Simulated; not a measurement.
CdTe, 54 atoms, a = 14.04 Å, b = 14.04 Å, c = 14.04 Å, α = 60.00°, β = 60.00°, γ = 60.00°.

Space group F-43m; a cell that goes back to a database of computed crystals (as listed there, or changed since), not necessarily the ambient phase.

Computed with DFT PBE, scalar-relativistic, plane waves, PAW.

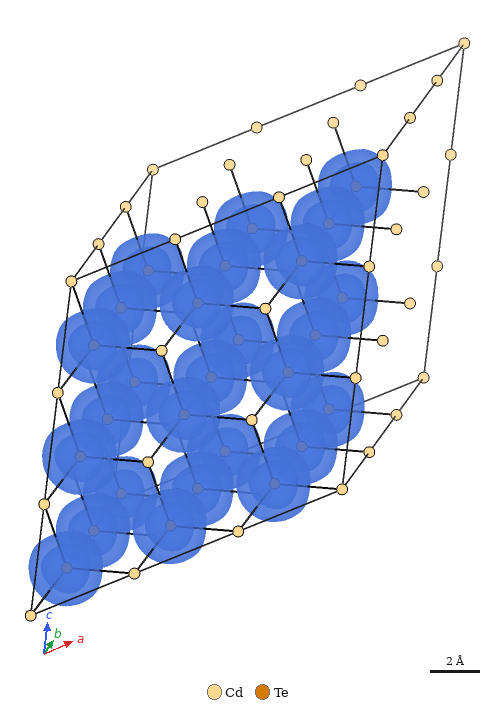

CdTe. Isosurface of the electron localisation function at 0.55 (blue), seen slightly off an axis. Only the valence region is drawn (cores and ρ < 0.01 e/Å³ removed). Sticks mark near contacts.

Core electrons are frozen (PAW), and the valence fields are smoothed inside the atomic spheres.

**Where are the electrons localised?**

The surface consists of 27 regions wrapped around Te (the valence shell of each), counted in one cell of 54 atoms. Regions shared between cells count once. Along the contacts the grid gives the following. Cd–Te (2.87 Å): the ELF is about 0.50 at the midpoint and 0.15 at its lowest between the atoms.

Run time: the PBE single point behind this (54 atoms in its input) took 19 s of wall time on 8 threads of AMD EPYC 9R45 (Zen 5), with a peak memory of 12 GiB. The host was shared with other jobs. The program was a development build.
